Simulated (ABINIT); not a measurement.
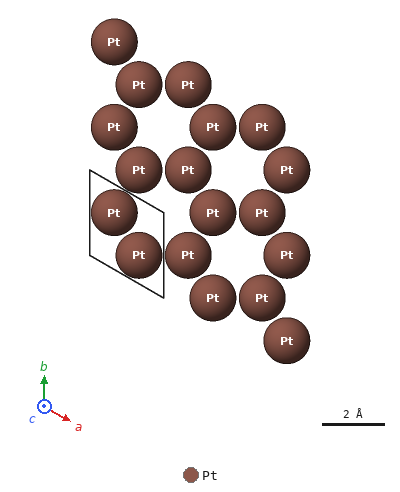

*The starting structure (spheres-only view of the cell of the calculation, repeated 3 × 3 × 1, along the c axis). An atom can appear more than once, as a periodic image.*

Pt: geometry relaxation

Pt (2 atoms in the cell), computed with Kohn-Sham DFT of a periodic cell, PBE with D3(BJ), JTH PAW PBE v2.0, no spin polarisation (ABINIT 10.8.3).

The structure derives from a Materials Project entry. The input holds or restrains some coordinates.

Output:
```
Step          Energy          fmax
BFGS:    0    -1471.947938        0.898030
BFGS:    1    -1471.966046        0.537075
BFGS:    2    -1471.973197        0.115610
BFGS:    3    -1471.973727        0.097170
BFGS:    4    -1471.975776        0.004344
converged True
cell (A) [[2.74413, -0.0, -0.0], [-1.37207, 2.37649, -0.0], [-0.0, -0.0, 4.69583]]
energy -1471.975776 eV
forces (eV/A)
[[0. 0. 0.]
 [0. 0. 0.]]
stress (GPa, Voigt, tension positive) [-0.0455 -0.0455  0.0053  0.      0.      0.    ]
```

Trajectory as extended XYZ (Å, eV, eV/Å), 5 frames, from step=0 to step=4:
```
2
Lattice="2.7607 0.0000 0.0000 -1.3803 2.3908 0.0000 0.0000 0.0000 4.7921" Properties=species:S:1:pos:R:3:forces:R:3 step=0 energy=-1471.94794
Pt    0.0000    1.5939    1.1980    0.0000   0.0000   0.0000
Pt    1.3803    0.7969    3.5941    0.0000   0.0000   0.0000
2
Lattice="2.7471 0.0000 0.0000 -1.3736 2.3791 0.0000 0.0000 0.0000 4.7615" Properties=species:S:1:pos:R:3:forces:R:3 step=1 energy=-1471.96605
Pt    0.0000    1.5861    1.1904    0.0000   0.0000   0.0000
Pt    1.3736    0.7930    3.5711    0.0000   0.0000   0.0000
2
Lattice="2.7351 0.0000 0.0000 -1.3676 2.3687 0.0000 0.0000 0.0000 4.7238" Properties=species:S:1:pos:R:3:forces:R:3 step=2 energy=-1471.97320
Pt    0.0000    1.5791    1.1810    0.0000   0.0000   0.0000
Pt    1.3676    0.7896    3.5429    0.0000   0.0000   0.0000
2
Lattice="2.7370 0.0000 0.0000 -1.3685 2.3703 0.0000 0.0000 0.0000 4.7192" Properties=species:S:1:pos:R:3:forces:R:3 step=3 energy=-1471.97373
Pt    0.0000    1.5802    1.1798    0.0000   0.0000   0.0000
Pt    1.3685    0.7901    3.5394    0.0000   0.0000   0.0000
2
Lattice="2.7441 0.0000 0.0000 -1.3721 2.3765 0.0000 0.0000 0.0000 4.6958" Properties=species:S:1:pos:R:3:forces:R:3 step=4 energy=-1471.97578
Pt    0.0000    1.5843    1.1740    0.0000   0.0000   0.0000
Pt    1.3721    0.7922    3.5219    0.0000   0.0000   0.0000
```

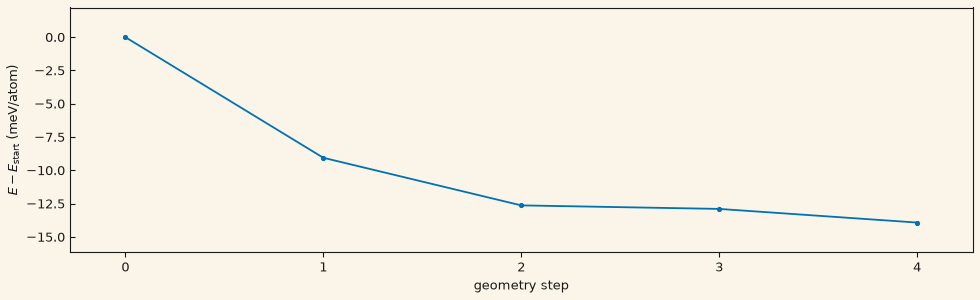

*Progress of the restrained relaxation, step by step (steps are counted from 0).*

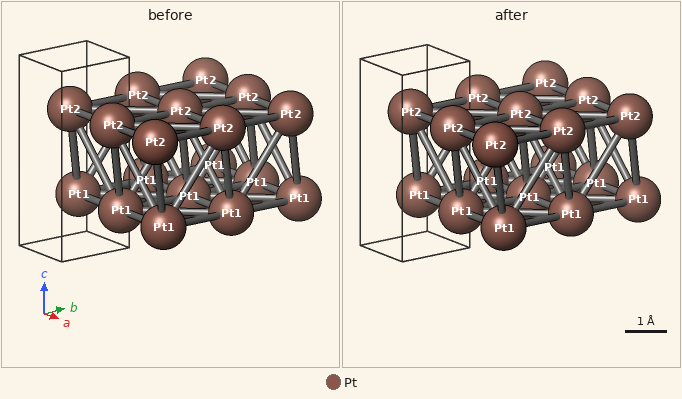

*Before (left) and after (right) the restrained relaxation, at one scale (ball-and-stick view of the cell of the calculation, repeated 3 × 3 × 1, seen slightly off an axis).*

After 4 geometry steps the energy has fallen by 13.9 meV per atom. All forces vanish by symmetry, so only the cell relaxes. No atom moves by more than 0.005 Å relative to the cell. The volume changes by −3.2 %, with a = b 2.761 → 2.744 Å (−0.6 %), c 4.792 → 4.696 Å (−2.0 %). Distances before and after: Pt1–Pt2 2.878 → 2.832 Å, Pt1–Pt1 2.761 → 2.744 Å. The space group stays P6_3/mmc (No. 194). (Atoms are counted from 1 in the order of the input.)

The run was set up as follows.

Input file:
```python
import json, os
import numpy as np
from ase.constraints import FixSymmetry
from ase.optimize import BFGS
from ase.filters import FrechetCellFilter
from ase.units import GPa
from ase.calculators.mixing import SumCalculator
from dftd3.ase import DFTD3
from ase.calculators.abinit import Abinit, AbinitProfile
from ase import Atoms

atoms = Atoms(['Pt', 'Pt'],
              cell=[[2.7606656158, 0.0, 0.0], [-1.3803328079, 2.3908065546, 0.0], [0.0, 0.0, 4.792134]],
              scaled_positions=[[0.3333333333, 0.6666666667, 0.25], [0.6666666667, 0.3333333333, 0.75]],
              pbc=True)

profile = AbinitProfile(command='abinit', pp_paths=[os.path.abspath('pseudos')])
params = dict(
    pps='pawxml', xc='PBE',
    chksymtnons=0,
    tolsym=1e-05,
    ecut=435.3822,
    pawecutdg=870.7644,
    pawxcdev=0,
    pawovlp=-1,
    kptopt=1,
    ngkpt=[11, 11, 6],
    nshiftk=1,
    shiftk=[0.0, 0.0, 0.0],
    ixc=11,
    nband=14,
    occopt=3,
    tsmear=0.05,
    nstep=100,
    tolvrs=1e-09,
    prtwf=0,
    prtden=0,
    ecutsm=0.5,
)

atoms.calc = SumCalculator([Abinit(profile=profile, directory='run', **params), DFTD3(method='pbe', damping='d3bj')])
atoms.set_constraint(FixSymmetry(atoms, symprec=1e-4))
opt = BFGS(FrechetCellFilter(atoms), trajectory='opt.traj')
converged = opt.run(fmax=0.03, steps=30)
print('converged', converged)
print('cell (A)', np.round(atoms.cell[:], 5).tolist())
energy = atoms.get_potential_energy()
forces = atoms.get_forces()
stress = atoms.get_stress()
print(f'energy {energy:.6f} eV')
print('forces (eV/A)')
print(np.round(forces, 5))
print('stress (GPa, Voigt, tension positive)', np.round(stress / GPa, 4))
json.dump(dict(energy=energy, forces=forces.tolist(), stress=stress.tolist(), cell=atoms.cell.tolist(), frac=atoms.get_scaled_positions(wrap=False).tolist()), open('results.json', 'w'))
```

File abinit.in:
```
chksymtnons 0
ecut 435.3822 eV
ecutsm 0.5
ixc 11
kptopt 1
natom 2
nband 14
ngkpt
11 11 6
nshiftk 1
nsppol 1
nstep 100
occopt 3
pawecutdg 870.7644 eV
pawovlp -1
pawxcdev 0
prtden 0
prtwf 0
shiftk
0.0 0.0 0.0
tolsym 1e-05
tolvrs 1e-09
tsmear 0.05 eV
#Definition of the unit cell
acell
1.00000000000000 1.00000000000000 1.00000000000000 Angstrom
rprim
2.74413494629519 -0.00000000000000 -0.00000000000000
-1.37206747314760 2.37649057490428 -0.00000000000000
-0.00000000000000 -0.00000000000000 4.69582994250556
chkprim 0 # Allow non-primitive cells
#Definition of the atom types
ntypat 1
znucl 78
#Enumerate different atomic species
typat
 1 1
pseudos "./pseudos/Pt.GGA_PBE-JTH.xml"
#Definition of the atoms
xcart
-0.00000000025928 2.99394421828426 2.21845813121002
2.59283175015879 1.49697210921698 6.65537439363006
chkexit 1 # abinit.exit file in the running directory terminates after the current SCF
```

Launched with:
```bash
python run.py
```

Summary:

```csv
quantity,value
outcome,converged under the restraints of the input
space group (tolerance 0.01 Å),P6₃/mmc (194)
electrons treated,20
free energy,−1471.9745 eV
dispersion energy,−1.5327 eV
gap on the k-point mesh,none (metallic)
pressure,0.03 GPa
final volume,30.62 Å³
"largest force (length of the vector) at the end, held atoms and coordinates included",under 0.001 eV/Å
final cell,"a = 2.744 Å, b = 2.744 Å, c = 4.696 Å, α = 90.00°, β = 90.00°, γ = 120.00°"
hardware,"1 thread of Arm Neoverse V1, 24 GiB of memory available, shared host"
wall time,2.3 min
peak memory,0.11 GiB
```

Spin–orbit coupling is left out, which matters for Pt.
